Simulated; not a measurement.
CaSi₂: geometry relaxation

CaSi₂ (3 atoms in the cell), computed with DFT PBE, scalar-relativistic, plane waves, PAW, no spin polarisation.

The structure derives from an entry of the Crystallography Open Database. It belongs to a series of runs on one base structure; here: the database's cell, atoms relaxed. Figures and captions count atoms from 1; the log counts them from 0 in places.

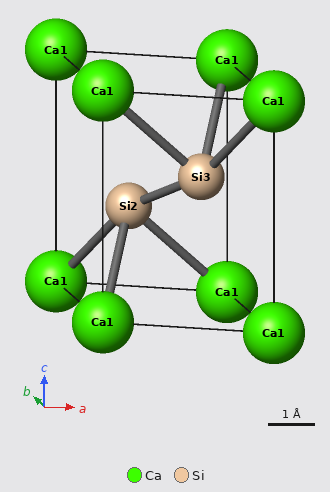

**Figure 1.** The input geometry (ball-and-stick view of the cell of the calculation, seen slightly off an axis; atoms are numbered from 1 in the order of the input). Near neighbours in the crystal (not all of them lie inside the picture): Ca has 6 Si at 3.04 Å; Si has 3 Ca at 3.04 Å and 3 Si at 2.45 Å.

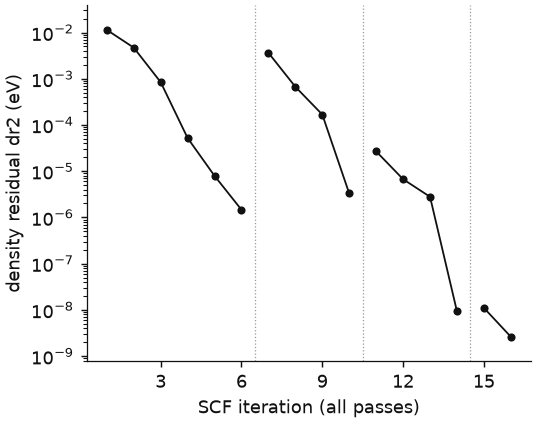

**Figure 2.** Convergence of the self-consistent field: density residual dr2 against the SCF iteration. The dotted lines part the SCF passes of the relaxation: geometry steps, rejected trials and re-solves on a re-selected basis. The passes take 6, 4, 4 and 2 iterations.

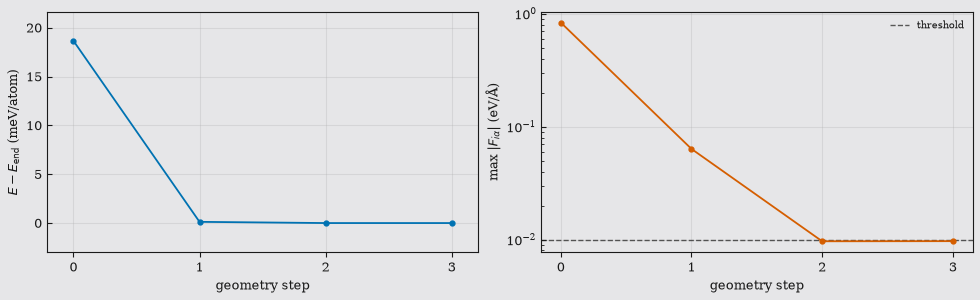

**Figure 3.** Progress of the relaxation, step by step (the first geometry is step 0 here and step 1 in the log).

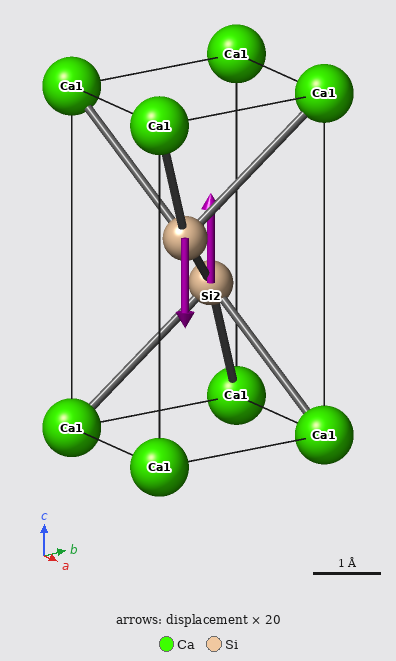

**Figure 4.** The starting structure with the displacements as pink arrows, magnified 20 times (ball-and-stick view of the cell of the calculation, seen slightly off an axis). The largest moves, 0.069 Å, are those of Si2 and Si3. Ca stays in place. The cell stays as it was. Among the contacts that change: Si2–Si3 2.454 → 2.399 Å, Ca1–Si2 3.044 → 3.091 Å. Among the angles that change: Ca1–Si3–Si2 162.0° → 158.1°, Si2–Si3–Si2 103.3° → 106.7°. The space group stays P-3m1 (No. 164). After 3 geometry steps the energy has fallen by 18.7 meV per atom. Largest force component: 0.83 eV/Å at the start, 0.0097 eV/Å at the end. (Atoms are counted from 1 in the order of the input.)

The input that produced these results follows, with the program's output.

Input:
```yaml
crystal:
  lattice:
    - [3.8500009506, 0.0, 0.0]
    - [-1.9250004753, 3.3341986279, 0.0]
    - [0.0, 0.0, 5.2]
  atoms:
    - { symbol: Ca, position: [0.0, 0.0, 0.0] }
    - { symbol: Si, position: [0.3333333333, 0.6666666667, 0.4] }
    - { symbol: Si, position: [0.6666666667, 0.3333333333, 0.6] }
basis:
  ecutwfc: 420
kpoints:
  mp_grid: { grid: [12, 12, 8] }
hamiltonian:
  xc: pbe
scf:
  occupations: { method: gaussian, width: 0.1 }
output:
  forces: true
  stress: true
  eigenvalues: true
relax:
  adjacent_minimum: "off"
  f_tol: 0.01
  max_steps: 40
```

Launched with:
```bash
dft run input.yaml --threads 1 --pin off --max-ram 2560MiB --backend cpu --events-out ev --progress --plain --runs-dir out
```

What the program printed:
```
Warning: output.stress: scf.convergence.dr2_threshold = 1e-7 eV (the SCF's general default) is looser than the 3e-10 eV advised for a printed stress (1e-10 eV for each atom of the cell: 3). What an SCF threshold leaves in a stress goes as its square root, and in the free energy as the threshold itself, and one threshold admits the most on a small cell: of the crystals measured, under no hybrid functional and no lock of the moments, on runs that ended without the residual-converged pass, on stresses that held no estimate of that error, the worst erred by over 100 MPa in a component at 1e-7 eV an atom and by under 5 at 1e-10. Every solve of this run answers to scf.convergence.dr2_threshold, and the tensor of one is reported: a single SCF on the reported geometry and on this run's grids (its basis.xc_grid and basis.ecutrho_ratio typed), with scf.convergence.dr2_threshold at 3e-10 eV or tighter, prints it and tightens no other solve. Else set scf.convergence.dr2_threshold to 3e-10 eV or tighter. The threshold is an SCF's pass mark: one that does not reach it within its budget of iterations ends unconverged, or closes short of it on a stop that the run arms, and scf.convergence.dr2_threshold's page says what that costs each kind of run
Engine: dft, x86_64-unknown-linux-gnu
Pseudopotentials: kind: paw
Pseudopotential: Ca, paw, valence charge 10, recommended cutoff 420 eV (normal), Ca.paw
Pseudopotential: Si, paw, valence charge 4, recommended cutoff 420 eV (normal), Si.paw
Functional definition: PBE
  parameter kappa = 0.804
  parameter beta = 0.06672455060314922
  exchange = pbe_x(kappa = kappa, mu = beta*pi^2/3)
  correlation = pbe_c(beta = beta)
Crystal: 3 atoms, lattice volume = 66.751 Å³
Basis set: ecut = 420 eV, 1301 PW (Γ), exchange–correlation on 54×54×72 points (8 copies of the dense FFT grid, shifted against one another)
Bands: 13, of which v1, the nominal top of the filled ones, is band 9 counted from 1 (8 counted from 0)
Symmetry: 12 space group operations
Space group: P-3m1 (ITA 164), of the structure as read, at distance tolerance 4.1e-5 Å
k-points: 131 of 1152
Non-local potential: Ca, projectors of the file, l = 0: 3, l = 1: 2, l = 2: 2
Non-local potential: Si, projectors of the file, l = 0: 2, l = 1: 2, l = 2: 2
PAW form: soft (Blöchl's): semilocal exchange-correlation on the pseudo side does not see the compensation charge
PAW one-centre angular grid: Ca, 110 points (default); XC on 64 Gauss nodes
PAW one-centre angular grid: Si, 110 points (default); XC on 64 Gauss nodes
Initial density: superposition of atomic densities (neutral atoms: chi_scale 0, normalization atom), corrected by the library's trained network
Initial wavefunctions: pseudopotential atomic-orbital guess
Functional: x = pbe(κ = 0.804, μ = 0.2195149727645171), c = pbe(β = 0.06672455060314922)
SCF iter   1: F=—  HF=-3089.487156 eV  |F-HF|=—  |Δ(HF+E_count)|=         —  Δρ=4.24e-3  dr2=1.14e-2  ethr=1.77e-3  ⟨swp⟩=7.2  Hψ=12354  notcnv=0
preconditioner: auto → none  [metal: Δε(μ)=0.040 eV  Ē_g=6.569 eV  σ=0.100 eV  W_gap=0.22  n_scr=8 (ndim 8)  ℏωp=14.4 eV  f_vac=0.000  D(μ)=0.31/eV (n_scr^D=0)  sad-step TF]
SCF iter   2: F=—  HF=-3089.486640 eV  |F-HF|=—  |Δ(HF+E_count)|=   5.16e-4  Δρ=2.62e-3  dr2=4.71e-3  ethr=6.31e-5  ⟨swp⟩=1.2  Hψ=2803  notcnv=0
SCF iter   3: F=—  HF=-3089.486613 eV  |F-HF|=—  |Δ(HF+E_count)|=   2.71e-5  Δρ=5.41e-4  dr2=8.43e-4  ethr=2.62e-5  ⟨swp⟩=2.0  Hψ=2194  notcnv=0
SCF iter   4: F=—  HF=-3089.486339 eV  |F-HF|=—  |Δ(HF+E_count)|=   2.74e-4  Δρ=1.71e-4  dr2=5.21e-5  ethr=4.68e-6  ⟨swp⟩=2.0  Hψ=2106  notcnv=0
SCF iter   5: F=—  HF=-3089.486332 eV  |F-HF|=—  |Δ(HF+E_count)|=   7.64e-6  Δρ=5.64e-5  dr2=7.91e-6  ethr=2.89e-7  ⟨swp⟩=2.3  Hψ=2405  notcnv=0
SCF iter   6: F=-3089.486329 eV  HF=-3089.486330 eV  |F-HF|=1.28e-6  |Δ(HF+E_count)|=   1.73e-6  Δρ=2.40e-5  dr2=1.46e-6  ethr=1.39e-8  ⟨swp⟩=5.9  Hψ=8579  notcnv=0
SCF 1 converged in 6 iterations: F = -3089.486329 eV  dr2 = 1.46e-6
  greatest PAW one-centre occupation: 0.995 electrons in one spin orbital (limit 2), on the Ca atom at site 0 (counted from 0), in its partial waves of l = 0
relax step   1: F+E_penalty+E_count = -3089.48632852 eV  Δ(F+E_penalty+E_count) = +0.000e0 eV  max|allowed force component| = 8.332e-1 eV/Å  Δτ_max = 0.0000 Å  (6 SCF iters, dr2 threshold 2.50e-6 eV, accepted)
Initial density: handed on by an earlier stage of this run
Initial wavefunctions: those handed on with the density
iter 1 solved again at ethr=1.87e-5 eV; its pass at ethr=3.10e-3 eV (dr2=3.37e-3 eV) is discarded
SCF iter   1: F=—  HF=-3089.542595 eV  |F-HF|=—  |Δ(HF+E_count)|=         —  Δρ=2.38e-3  dr2=3.64e-3  ethr=1.87e-5  ⟨swp⟩=1.9  Hψ=8850  notcnv=0  defer=1
preconditioner: auto → none  [metal: Δε(μ)=0.034 eV  Ē_g=6.736 eV  σ=0.100 eV  W_gap=0.19  n_scr=8 (ndim 8)  ℏωp=14.4 eV  f_vac=0.000  D(μ)=0.50/eV (n_scr^D=0)]
SCF iter   2: F=—  HF=-3089.541993 eV  |F-HF|=—  |Δ(HF+E_count)|=   6.02e-4  Δρ=1.04e-3  dr2=6.70e-4  ethr=1.87e-5  ⟨swp⟩=2.0  Hψ=2141  notcnv=0  defer=1
SCF iter   3: F=—  HF=-3089.541971 eV  |F-HF|=—  |Δ(HF+E_count)|=   2.21e-5  Δρ=4.63e-4  dr2=1.68e-4  ethr=3.72e-6  ⟨swp⟩=2.0  Hψ=2150  notcnv=0  defer=1
SCF iter   4: F=-3089.541950 eV  HF=-3089.541950 eV  |F-HF|=2.26e-7  |Δ(HF+E_count)|=   2.11e-5  Δρ=7.52e-5  dr2=3.29e-6  ethr=2.41e-7  ⟨swp⟩=5.2  Hψ=9397  notcnv=0
SCF 2 converged in 4 iterations: F = -3089.541950 eV  dr2 = 3.29e-6
relax step   2: F+E_penalty+E_count = -3089.54194983 eV  Δ(F+E_penalty+E_count) = -5.562e-2 eV  max|allowed force component| = 6.339e-2 eV/Å  Δτ_max = 0.0635 Å  (4 SCF iters, dr2 threshold 4.34e-5 eV, accepted)
SCF iter   1: F=—  HF=-3089.542338 eV  |F-HF|=—  |Δ(HF+E_count)|=         —  Δρ=2.37e-4  dr2=2.68e-5  ethr=1.28e-6  ⟨swp⟩=2.9  Hψ=4842  notcnv=0  defer=1
preconditioner: auto → none  [metal: Δε(μ)=0.015 eV  Ē_g=6.725 eV  σ=0.100 eV  W_gap=0.08  n_scr=8 (ndim 8)  ℏωp=14.4 eV  f_vac=0.000  D(μ)=0.53/eV (n_scr^D=0)]
SCF iter   2: F=—  HF=-3089.542320 eV  |F-HF|=—  |Δ(HF+E_count)|=   1.81e-5  Δρ=1.16e-4  dr2=6.70e-6  ethr=1.49e-7  ⟨swp⟩=1.0  Hψ=2751  notcnv=0  defer=1
SCF iter   3: F=—  HF=-3089.542321 eV  |F-HF|=—  |Δ(HF+E_count)|=   1.74e-6  Δρ=4.50e-5  dr2=2.79e-6  ethr=3.72e-8  ⟨swp⟩=2.0  Hψ=2173  notcnv=0  defer=1
SCF iter   4: F=-3089.542321 eV  HF=-3089.542321 eV  |F-HF|=3.00e-9  |Δ(HF+E_count)|=   5.73e-7  Δρ=3.83e-6  dr2=9.26e-9  ethr=1.40e-9  ⟨swp⟩=4.0  Hψ=8121  notcnv=0
SCF 3 converged in 4 iterations: F = -3089.542321 eV  dr2 = 9.26e-9
relax step   3: F+E_penalty+E_count = -3089.54232070 eV  Δ(F+E_penalty+E_count) = -3.709e-4 eV  max|allowed force component| = 9.648e-3 eV/Å  Δτ_max = 0.0050 Å  (4 SCF iters, dr2 threshold 2.51e-7 eV, accepted)
iter 1 solved again at ethr=6.03e-11 eV; its pass at ethr=3.10e-3 eV (dr2=1.09e-8 eV) is discarded
SCF iter   1: F=—  HF=-3089.542341 eV  |F-HF|=—  |Δ(HF+E_count)|=         —  Δρ=4.09e-6  dr2=1.10e-8  ethr=6.03e-11  ⟨swp⟩=1.0  Hψ=6554  notcnv=0
preconditioner: auto → none  [metal: Δε(μ)=0.015 eV  Ē_g=6.724 eV  σ=0.100 eV  W_gap=0.08  n_scr=8 (ndim 8)  ℏωp=14.4 eV  f_vac=0.000  D(μ)=0.53/eV (n_scr^D=0)]
SCF iter   2: F=-3089.542321 eV  HF=-3089.542321 eV  |F-HF|=7.05e-10  |Δ(HF+E_count)|=   2.01e-5  Δρ=2.00e-6  dr2=2.61e-9  ethr=6.03e-11  ⟨swp⟩=4.1  Hψ=5421  notcnv=0
SCF 4 converged in 2 iterations: F = -3089.542321 eV  dr2 = 2.61e-9
relax step   4: F+E_penalty+E_count = -3089.54232070 eV  Δ(F+E_penalty+E_count) = -5.784e-10 eV  max|allowed force component| = 9.674e-3 eV/Å  Δτ_max = 0.0000 Å  (2 SCF iters, accepted)
SCF converged after 2 iterations
Free energy (F): -3089.542321 eV
Harris-Foulkes:  -3089.542321 eV  (|F-HF|=7.05e-10)
Internal energy: -3089.539669 eV  (E = F + TS)
E sigma→0 (E₀):  -3089.540995 eV
Entropy (-TS):   -0.002651 eV (-0.884 meV/atom)
Fermi energy:    7.857774 eV
--- Per-component energies (eV) ---
  E_band       = -127.251969
  E_kinetic    = 357.942085
  E_local      = -818.856028  (includes V_loc(G=0)·N_el)
  E_nonlocal   = 115.264759
  E_hartree    = 276.255807
  E_xc         = -247.784510
  E_vxc        = -264.921462  (∫ρ·V_xc dr)
  E_paw        = -1883.606296  (= ΣΔE_a)
  E_vpaw       = -69.193539  (= ΣTr[D̂ρ^β])
  E_aug_tail   = 0.000007  (compensation charges beyond the density's cutoff)
  E_ewald      = -888.755494
  E_smearing   = -0.002651  (= −TS)
  E_closure    = -0.000000  (closes the sum)
  Σ components = -3089.542321   (vs F -3089.542321, Δ=0.00e0)
--- Forces (eV/Å), atoms counted from 1 ---
  atom   1  Ca     0.00000000    -0.00000000     0.00000000
  atom   2  Si     0.00000000     0.00000000     0.00967411
  atom   3  Si     0.00000000    -0.00000000    -0.00967411
  max |Σ_I F_I| component: 3.70e-17 eV/Å
--- Stress (GPa, compression-positive) ---
        0.518036      -0.000000      -0.000000
       -0.000000       0.518036       0.000000
       -0.000000       0.000000      -3.142105
  P = ⅓ Tr σ = -0.7020 GPa (-7.020 kbar)
--- Band table (eV; the first three rows and the last of 131) ---
  k-point 0: bands = ["-33.7949", "-14.8813", "-14.7342", "-14.7342", "-3.8004", "3.2678", "5.3894", "6.4620", "6.4620", "9.3386", "10.0483", "10.0483", "10.7541"]
  k-point 1: bands = ["-33.7949", "-14.8827", "-14.7342", "-14.7342", "-3.7662", "2.8972", "5.8915", "6.4927", "6.4927", "9.3580", "9.7312", "9.7312", "10.7438"]
  k-point 2: bands = ["-33.7949", "-14.8862", "-14.7341", "-14.7341", "-3.6801", "2.2829", "6.5727", "6.5727", "6.9030", "9.3029", "9.3029", "9.4075", "10.4967"]
  k-point 130: bands = ["-33.7814", "-14.8578", "-14.8294", "-14.8294", "-0.3853", "-0.3853", "2.9630", "5.1955", "5.1955", "8.2259", "10.3729", "10.3729", "11.6481"]
--- Relaxed structure (4 steps of the walk, 4 accepted, 0 SCFs on fresh bases) ---
  F+E_penalty+E_count = -3089.54232070 eV   max|allowed force component| = 9.674e-3 eV/Å
  atoms:
    - { symbol: Ca, position: [4.3649861847824445e-34, 1.8933396230586457e-34, -5.560011140951304e-20] }
    - { symbol: Si, position: [0.33333333333333326, 0.6666666666666665, 0.41317844556845906] }
    - { symbol: Si, position: [0.6666666666666665, 0.33333333333333326, 0.5868215544315409] }
```

Trajectory as extended XYZ (Å, eV, eV/Å), 4 frames, from step=1 to step=4:
```
3
Lattice="3.8500 0.0000 0.0000 -1.9250 3.3342 0.0000 0.0000 0.0000 5.2000" Properties=species:S:1:pos:R:3:forces:R:3 step=1 energy=-3089.48633
Ca    0.0000    0.0000    0.0000    0.0000   0.0000   0.0000
Si    0.0000    2.2228    2.0800    0.0000   0.0000   0.8332
Si    1.9250    1.1114    3.1200    0.0000   0.0000  -0.8332
3
Lattice="3.8500 0.0000 0.0000 -1.9250 3.3342 0.0000 0.0000 0.0000 5.2000" Properties=species:S:1:pos:R:3:forces:R:3 step=2 energy=-3089.54195
Ca    0.0000    0.0000    0.0000    0.0000   0.0000   0.0000
Si    0.0000    2.2228    2.1435    0.0000   0.0000   0.0634
Si    1.9250    1.1114    3.0565    0.0000   0.0000  -0.0634
3
Lattice="3.8500 0.0000 0.0000 -1.9250 3.3342 0.0000 0.0000 0.0000 5.2000" Properties=species:S:1:pos:R:3:forces:R:3 step=3 energy=-3089.54232
Ca    0.0000    0.0000    0.0000    0.0000   0.0000   0.0000
Si    0.0000    2.2228    2.1485    0.0000   0.0000   0.0096
Si    1.9250    1.1114    3.0515    0.0000   0.0000  -0.0096
3
Lattice="3.8500 0.0000 0.0000 -1.9250 3.3342 0.0000 0.0000 0.0000 5.2000" Properties=species:S:1:pos:R:3:forces:R:3 step=4 energy=-3089.54232
Ca    0.0000    0.0000    0.0000    0.0000   0.0000   0.0000
Si    0.0000    2.2228    2.1485    0.0000   0.0000   0.0097
Si    1.9250    1.1114    3.0515    0.0000   0.0000  -0.0097
```

Results in brief:

| quantity | value |
| --- | --- |
| outcome | converged |
| space group (tolerance 0.01 Å) | P-3m1 (164) |
| electrons treated | 18 |
| free energy | −3089.5423 eV |
| Fermi energy | 7.858 eV |
| gap on the k-point mesh | none (metallic) |
| pressure | −0.70 GPa |
| final volume | 66.75 Å³ |
| largest force (length of the vector) at the end | 0.010 eV/Å |
| final cell | a = 3.850 Å, b = 3.850 Å, c = 5.200 Å, α = 90.00°, β = 90.00°, γ = 120.00° |
| hardware | 1 thread of Intel Xeon (Emerald Rapids), 12 GiB of memory available, shared host |
| wall time | 14 s |
| peak memory | 0.47 GiB |

The program warns: the SCF threshold is looser than advised for the printed stress.
